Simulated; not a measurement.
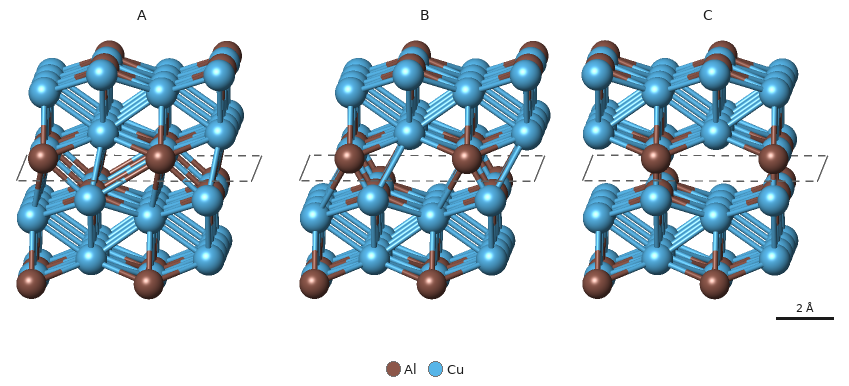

Frames of a one-coordinate scan of crystalline AlCu$_{3}$ (Pmmn). A ball-and-stick model of the layers on both sides of the dashed plane, seen from the side, nearly along that plane.

Theory: DFT PBEsol, scalar-relativistic, plane waves, PAW. Settings: plane-wave cutoff 420 eV; k-point mesh 9 × 8 × 5; occupations gaussian; smearing width 0.15 eV; no spin polarisation. Energies (free energies at the smearing named) are counted from the relaxed crystal.

### Which coordinate changes from frame to frame?

The crystal above a cut along the (0 0 1) plane of the conventional cell (between a plane of Al/Cu below and one of Al/Cu above, 1.47 Å apart) is slid rigidly by fractions of an in-plane lattice vector 4.18 Å long (a generalised stacking fault). In the frames the slip is 0.10 (A), 0.30 (B), 0.50 (C). One cut stands in each cell, which starts 8.9 Å high; nothing is relaxed, and the dashed outline marks the cut. Their energies are 379 mJ/m², 5599 mJ/m², 12964 mJ/m².

Run times: 6 of the runs behind this (PBEsol single point; inputs of 16 atoms) took 1.8 to 2.4 min of wall time each (median 2.2 min), on 2 threads of Arm Neoverse V1. The hosts were shared with other jobs. The program was a development build.
